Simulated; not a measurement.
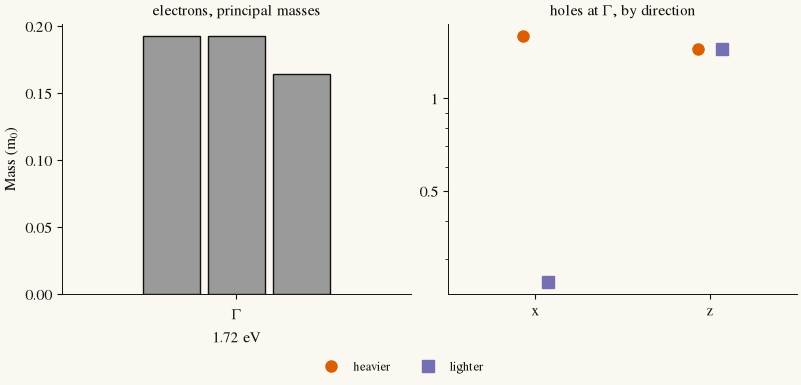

Effective masses at the band extrema of wurtzite CuI, space group P6_3mc (No. 186), 4 atoms in the cell, in a cell relaxed beforehand (a = 4.246 Å, c = 7.001 Å (hexagonal axes)), in units of the free-electron mass, from finite differences of the levels. Left, the three principal masses of each conduction valley, with its energy above the valence top; right, the masses of the bands that meet at the valence top.

r2SCAN, built-in PAW set, no spin polarisation, no spin-orbit coupling, 6×6×4 k mesh, 500 eV cutoff.

**What are the masses of the lowest valley?**

It lies at Γ, 1.72 eV above the valence top, with one mass of 0.164 and two of 0.192. Its 1 equivalent valley gives a density-of-states mass N^(2/3) (m1 m2 m3)^(1/3) = 0.182.

**How do the hole masses depend on direction?**

Along x (in the plane) 1.6 and 0.253; along z (along c) 1.45 and 1.45.

Not shown: a further valence band at Γ, 0.080 eV under the top. Spin-orbit coupling would mix bands so close.

Spin-orbit coupling is left out, which matters for I. The PAW data sets were made with another functional. LDA, GGA and most meta-GGA functionals understate gaps. The usual form of CuI is zincblende. Without spin-orbit coupling the bands that meet at the top aren't the heavy and light holes of experiment. An understated gap makes light masses too light.

A run of the calculation behind this (4 atoms in its input) needed 31 s of wall time on one thread of Intel Xeon Platinum 8488C (Sapphire Rapids), with a peak memory of 0.6 GiB. The command was `dft run input.yaml --threads 1 --pin off --max-ram 3072MiB --backend cpu --events-out ev --progress --plain --runs-dir out`. The host was shared with other jobs. The program was a development build.
